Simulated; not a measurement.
KI

```yaml
crystal:
  lattice:
    - [0.00000, 0.00000, -6.82186]
    - [6.82186, 0.00000, 0.00000]
    - [0.00000, -3.41093, 3.41093]
  atoms:
    - { symbol: K, position: [0.63035, 0.50000, 0.14483] }
    - { symbol: K, position: [0.13035, 0.00000, 0.14483] }
    - { symbol: I, position: [0.95984, 0.50000, 0.95538] }
    - { symbol: I, position: [0.45984, 0.00000, 0.95538] }
```

Space group Cm; not relaxed (largest force 1.8 eV/Å); computed pressure about 4 GPa in this cell.

The calculation used DFT LDA, scalar-relativistic, plane waves, PAW.

Core electrons are frozen (PAW), and the valence fields are smoothed inside the atomic spheres.

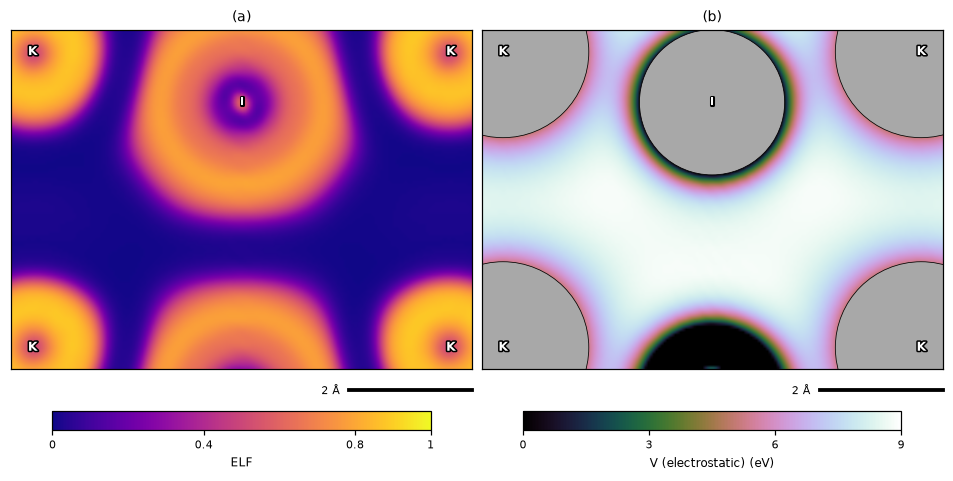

Figure 1. (a) ELF; (b) electrostatic potential (local pseudopotential plus Hartree) felt by an electron on the (101̄) plane of the conventional cell. Grey discs cover the atomic cores in the potential map.

### What does the map show?

Atoms in the plane: K and I.
The features right at K lie inside the PAW spheres, where the map follows smoothed inner orbitals and isn't to be read closely.
Outside the cores the potential energy rises away from the atoms and is highest about 2.3 Å from the nearest atoms; its zero is arbitrary.

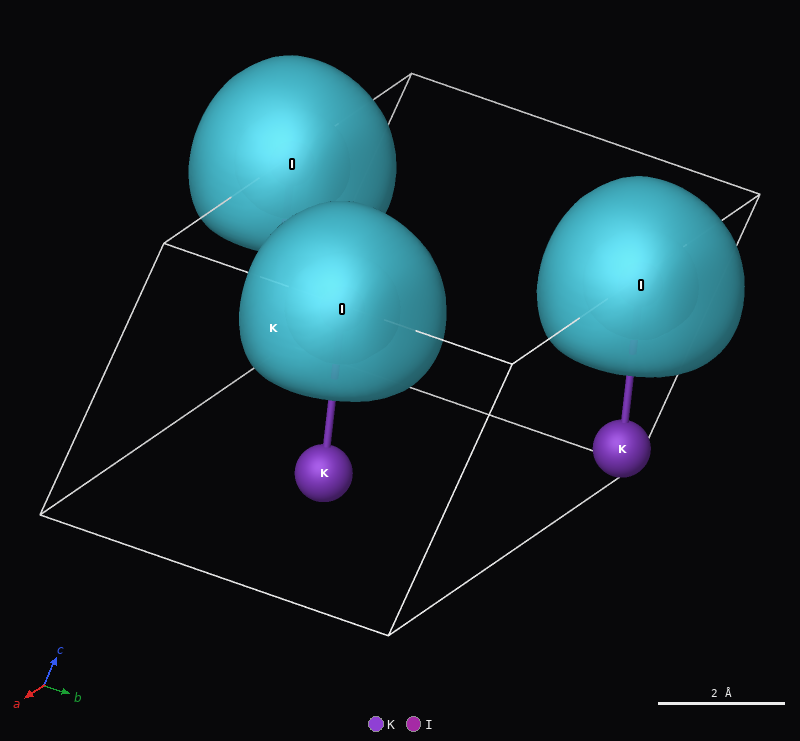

Figure 2. Isosurface of the ELF at 0.65 (cyan), seen at an oblique angle. Core shells and regions of very low density are left out. Sticks mark near contacts.

### What do the ELF domains correspond to?

The surface consists of two regions wrapped around I (the valence shell of each), counted in one cell of 4 atoms. Regions shared between cells count once. Profiles from the grid: K–I (2.81 Å): the ELF is about 0.30 at the midpoint; a largely ionic contact. K–I (2.97 Å): the ELF is about 0.30 at the midpoint; an ionic contact with no shared pair.

### Does the calculation give a band gap?

It is gapped, with a Kohn–Sham gap of 3.9 eV at the computed k-points, an upper bound to the gap of this method.

The LDA single point behind this (2 atoms in its input) took 23 s of wall time on one thread of Arm Neoverse N1, with a peak memory of 0.38 GiB. The command was `dft run input.yaml --threads 1 --pin off --max-ram 2048MiB --backend cpu --events-out ev --progress --plain --runs-dir out`. The host was shared, so the time is rough. The program was a development build.
